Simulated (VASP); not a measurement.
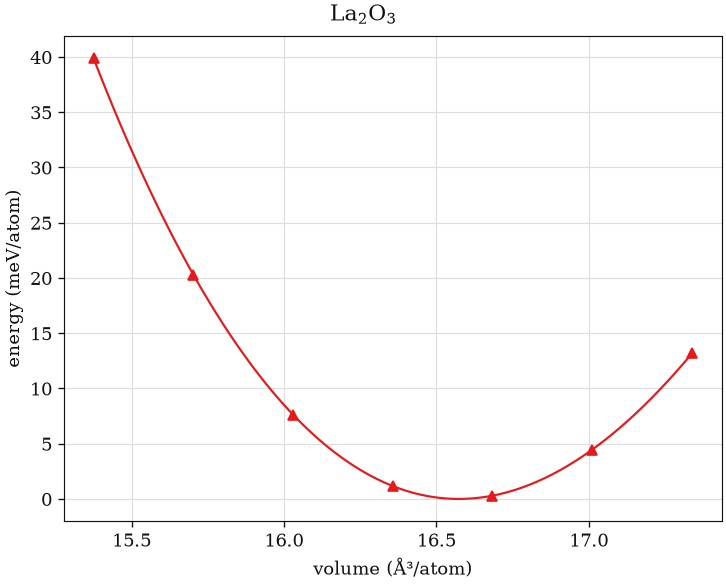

The figure shows the energy against volume for La₂O₃, space group P-3m1 (No. 164).

Starting cell:
```xyz
5
Lattice="3.9308 0.0000 0.0000 -1.9654 3.4042 0.0000 0.0000 0.0000 6.1120" Properties=species:S:1:pos:R:3 pbc="T T T"
La    0.0000    2.2694    1.5050
La    1.9654    1.1347    4.6070
O     0.0000    0.0000    0.0000
O     0.0000    2.2694    3.9477
O     1.9654    1.1347    2.1643
```

Method: plane-wave DFT, no spin polarisation; energies at scaled volumes of the given cell, shape and fractions fixed, counted from the fit's minimum, third-order Birch-Murnaghan fit (VASP 6.6.1). Level: PBE.

- k mesh: 8×8×5
- occupations: Fermi–Dirac
- smearing width: 0.05 eV
- potentials: VASP PAW PBE potentials, recommended
- wave cutoff: 520 eV

From this curve and the settings, what does the calculation give for the pressure at the same points?

The pressure falls from 11.24 GPa at volume 15.38 Å³/atom to −5.43 GPa at 17.34 Å³/atom, and changes sign near 16.56 Å³/atom.

| volume (Å³/atom) | pressure (GPa) |
| --- | --- |
| 15.38 | 11.24 |
| 15.70 | 7.68 |
| 16.03 | 4.48 |
| 16.36 | 1.60 |
| 16.68 | −0.99 |
| 17.01 | −3.33 |
| 17.34 | −5.43 |

Caveats: the atomic fractions, and in a volume scan the shape, are frozen while scaling, which makes layered, chain and framework solids too stiff.

Wall time of the runs with 5 atoms in the input: PBE equation of state (7 runs), 98 s to 13 min each; PBE single point, 2 min. They ran on one MPI rank of Intel Xeon Platinum 8488C (Sapphire Rapids). Launch command: `mpirun -np 1 vasp_std > vasp.out`. This isn't a like-for-like benchmark. The hosts were shared with other jobs, which can slow a run.
